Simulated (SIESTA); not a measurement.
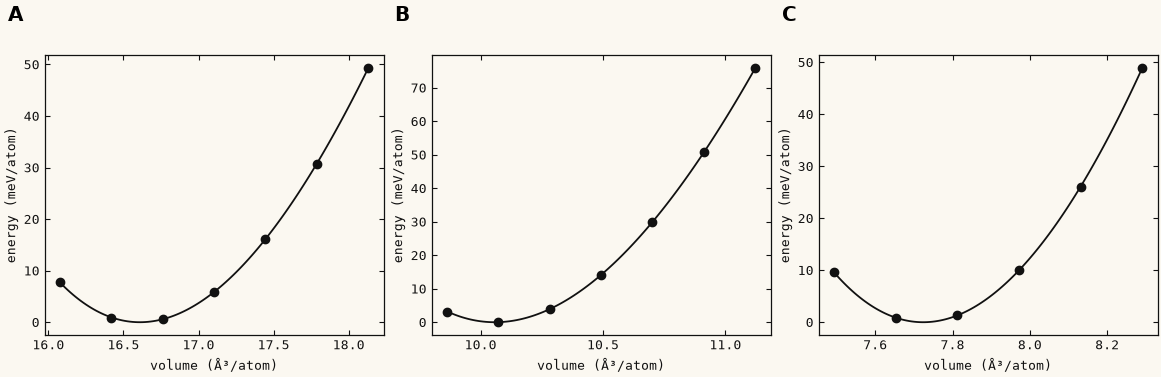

Each panel shows the energy against volume for one of these solids: CrN, P-6m2 (No. 187); Ni, Fm-3m (No. 225); NiSb, P6_3/mmc (No. 194).

Method: DFT in numerical atomic orbitals with pseudopotentials, collinear spins; energies at scaled volumes of the given cell, shape and fractions fixed, counted from the fit's minimum, third-order Birch-Murnaghan fit (SIESTA 5.4.2). Level: LDA, collinear spin.

### Which panel belongs to which solid?

A is NiSb (energy from 0.60 meV/atom to 49.29 meV/atom, V0 16.61 Å³/atom, B0 136 GPa); B is Ni (energy from 0.09 meV/atom to 75.86 meV/atom, V0 10.06 Å³/atom, B0 262 GPa); C is CrN (energy from 0.88 meV/atom to 48.86 meV/atom, V0 7.724 Å³/atom, B0 424 GPa).

For CrN, limits of the calculation: mulliken charges of long orbitals; the atomic fractions, and in a volume scan the shape, are frozen while scaling, which makes layered, chain and framework solids too stiff.

For Ni, limits of the calculation: mulliken charges of long orbitals; short basis over semicore shells.

For NiSb, limits of the calculation: mulliken charges of long orbitals; short basis over semicore shells; the atomic fractions, and in a volume scan the shape, are frozen while scaling, which makes layered, chain and framework solids too stiff.

Wall time of the runs, where recorded: LDA single point (5 runs, 2 atoms), 3.8 to 4.4 min each; LDA equation of state (3 runs), 3.7 to 24 min each. They ran on one thread of various Arm Neoverse and Intel Xeon processors. The times give a sense of scale, and aren't a controlled comparison. The hosts were shared, so the times are rough.
